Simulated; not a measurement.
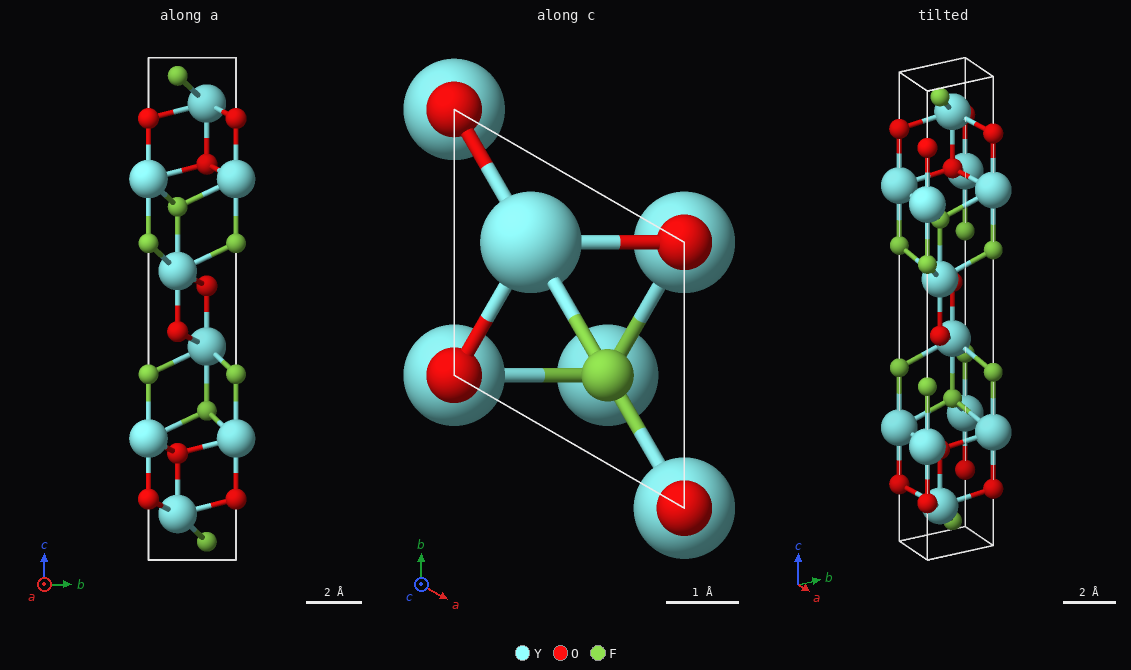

Ball-and-stick representation of a periodic structure, projected along the a axis, along the c axis and slightly off an axis. Thin lines show the conventional unit cell, with boundary atoms drawn in all their periodic places.

Cell: a = 3.738 Å, b = 3.738 Å, c = 18.574 Å, α = 90.00°, β = 90.00°, γ = 120.00°.

Connected in the drawing: F–Y up to 2.99 Å, O–Y up to 2.81 Å (cut-off distances).

**Determine the stoichiometry.**

YOF. The cell holds 6 Y, 6 O, 6 F, counting shared atoms by their share.

**Which space group does it belong to?**

R-3m (No. 166), with Y on 6c, O on 6c and F on 6c.

**Describe the environment of the O atoms.**

Each O has four Y in a distorted tetrahedral arrangement at about 2.2 Å.

**What is the topology of the bonding, in broad terms?**

The bonds build a three-dimensional framework.

The structure comes from a structure as deposited in the Crystallography Open Database. Earlier steps of the study may have refined or changed the cell and positions. The program was used for an electronic-structure calculation on it.

Timing: the LDA single point behind this (12 atoms in its input) took 28 s of wall time on 2 threads of Arm Neoverse V2, with a peak memory of 0.76 GiB. Command: `dft run input.yaml --threads 2 --pin off --max-ram 5120MiB --backend cpu --events-out ev --progress --plain --runs-dir out`. The host was shared with other jobs. The program was a development build.
